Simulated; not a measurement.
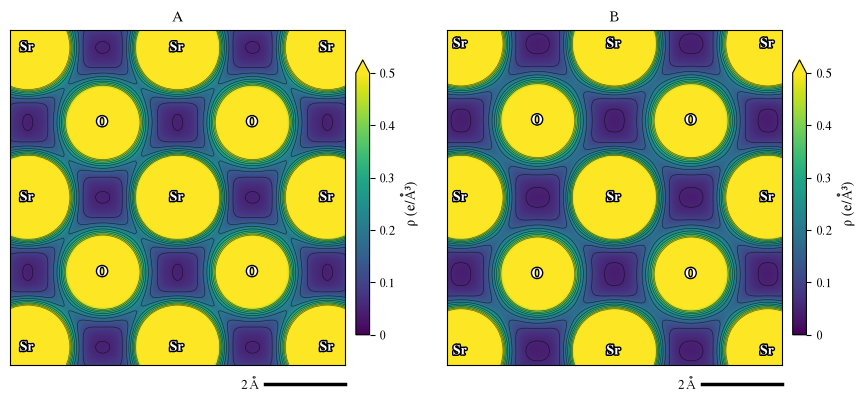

SrO. The valence pseudo-density of two cells that differ in size, on the (110) plane of each (indices in the axes of the calculation cell), at one length scale and on one colour scale; one has 16.9 and the other 18.2 Å³ an atom.

Space group I4/mmm.

Theory: DFT PBE, scalar-relativistic, plane waves, PAW.

In a PAW calculation such maps are meaningful between the atoms, not at the nuclei.

The larger cell:

```
CELL_PARAMETERS angstrom
0.00000 2.69829 2.50556
2.69829 0.00000 2.50556
2.69829 2.69829 0.00000
ATOMIC_POSITIONS crystal
Sr 0.00000 0.00000 0.00000
O 0.50000 0.50000 0.50000
```

The smaller cell: a = 3.591 Å, b = 3.591 Å, c = 3.725 Å, α = 58.76°, β = 58.76°, γ = 62.48°.

Which is the denser cell? Describe the effect of the change.

Answer. Panel A is the smaller cell, by 7 % in volume. From the larger cell to the smaller, one Sr–O contact goes from 2.70 to 2.63 Å, and the density at its midpoint from 0.18 to 0.21 e/Å³; the pressure goes from −2.1 to 4.4 GPa; the Kohn–Sham gap goes from 3.0 eV to 2.9 eV.

Of two timed runs behind this (PBE single point; inputs of 2 atoms), the shorter took 2 s of wall time and the longer 2.3 s, on one thread of Arm Neoverse V1. The hosts were shared with other jobs. The program was a development build.
